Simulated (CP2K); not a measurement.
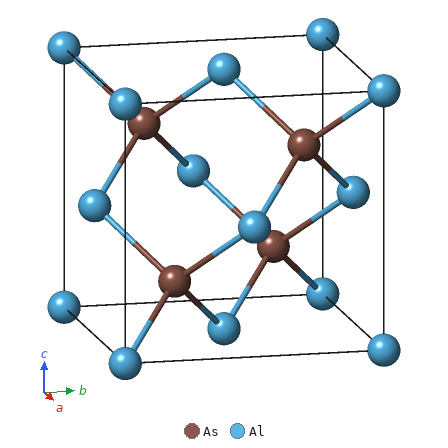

System: AlAs, space group F-43m (No. 216). The picture shows the conventional cell.

The given structure:
```xyz
2
Lattice="4.0028 0.0000 0.0000 2.0014 3.4665 0.0000 2.0014 1.1555 3.2683" Properties=species:S:1:pos:R:3 pbc="T T T"
As    6.0042    3.4665    2.4512
Al    0.0000    0.0000    0.0000
```

How it was computed, with CP2K 2026.2: DFT in Gaussian orbitals with a plane-wave density, no spin polarisation; energies at scaled volumes of the given cell, shape and fractions fixed, counted from the fit's minimum, third-order Birch-Murnaghan fit. Level: r2SCAN with rVV10.

- k mesh: 8×8×8
- occupations: Fermi–Dirac
- smearing width: 0.0259 eV
- potentials: GTH SCAN with UZH TZVP basis
- density cutoff: 9184 eV
- program settings: ngrids 5, rel cutoff ry 60, cutoff ry 675, basis sets As TZVP-MOLOPT-SCAN-GTH-q5, basis sets Al TZVP-MOLOPT-SCAN-GTH-q3

What does the calculation give for the energy and pressure against volume? The volume takes the values 21.31, 21.77, 22.22, 22.67, 23.13, 23.58, 24.04 Å³/atom.

A third-order Birch–Murnaghan fit gives V0 = 22.52 Å³/atom, B0 = 75.6 GPa and B′ = 4.2. The energy is 16.71 meV/atom at volume 21.31 Å³/atom and 21.53 meV/atom at 24.04 Å³/atom; the lowest computed point is at volume 22.67 Å³/atom (0.25 meV/atom). The pressure falls from 4.66 GPa at volume 21.31 Å³/atom to −4.30 GPa at 24.04 Å³/atom, and changes sign near 22.52 Å³/atom.

```
volume (Å³/atom)  energy (meV/atom)  pressure (GPa)
           21.31              16.71            4.66
           21.77               6.27            2.75
           22.22               0.95            1.03
           22.67               0.25           -0.52
           23.13               3.72           -1.91
           23.58              10.94           -3.17
           24.04              21.53           -4.30
```

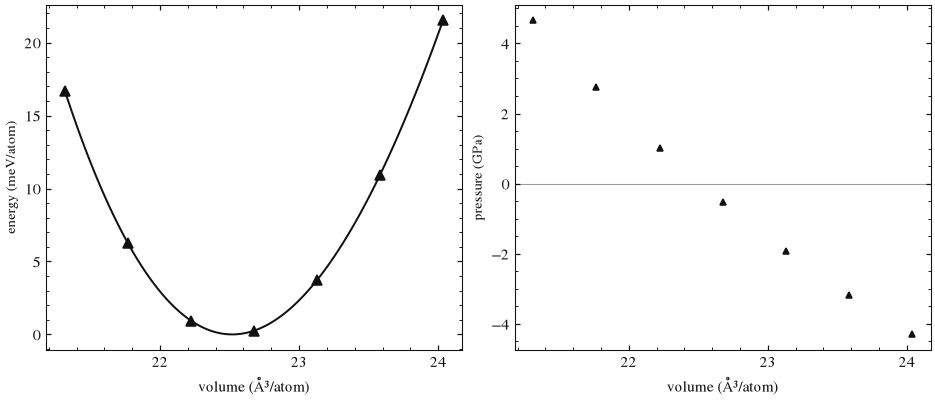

The CP2K run behind this (2 atoms in its input) took 3.2 min of wall time on 2 threads of Intel Xeon Platinum 8559C (Emerald Rapids). The host was shared with other jobs.
